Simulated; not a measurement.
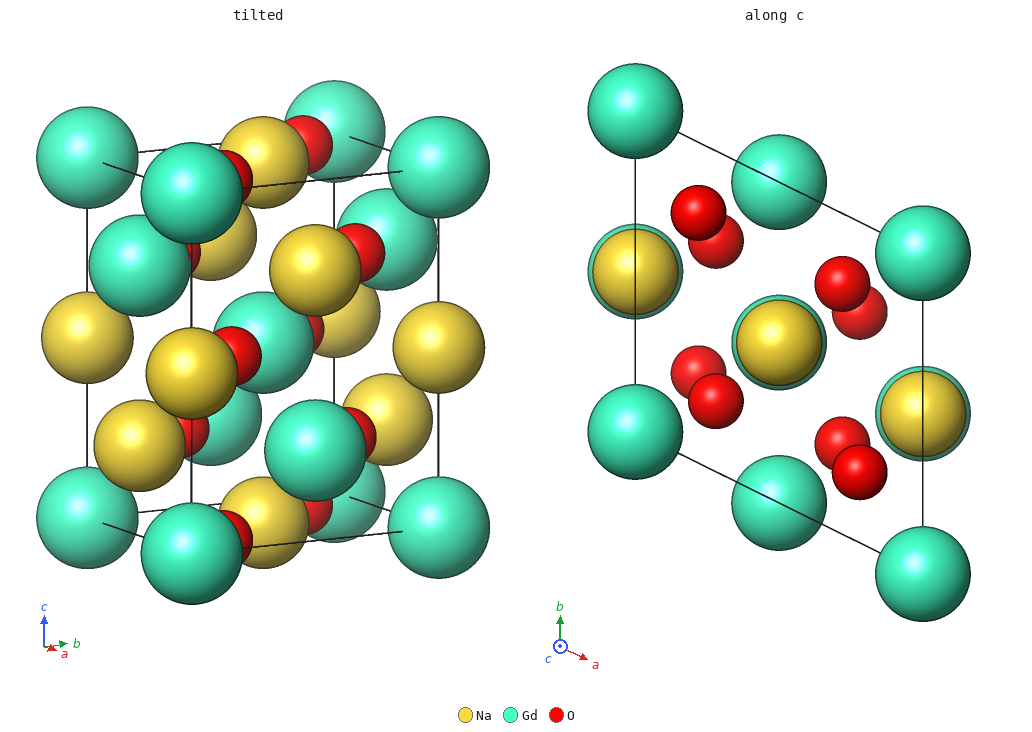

The image is a spheres-only drawing of a crystal, viewed slightly off an axis and along the c axis. Thin lines show the unit cell, with boundary atoms drawn in all their periodic places.

What can be read from this drawing?

- Formula: NaGdO2.
- Within 0.01 Å the space group is I4_1/amd (No. 141), body-centred tetragonal.
- With Z = 4, the cell contains 4 Na, 4 Gd, 8 O.

Its origin is a structure as deposited in the Crystallography Open Database. The atoms were relaxed in a fixed cell with DFT PBE+U, scalar-relativistic, plane waves, PAW.

Run time: the PBE+U relaxation behind this (16 atoms in its input) took 24 s on 8 threads of Intel Xeon Platinum 8375C (Ice Lake), with a peak memory of 1.3 GiB. The host was shared, and the program was a development build.
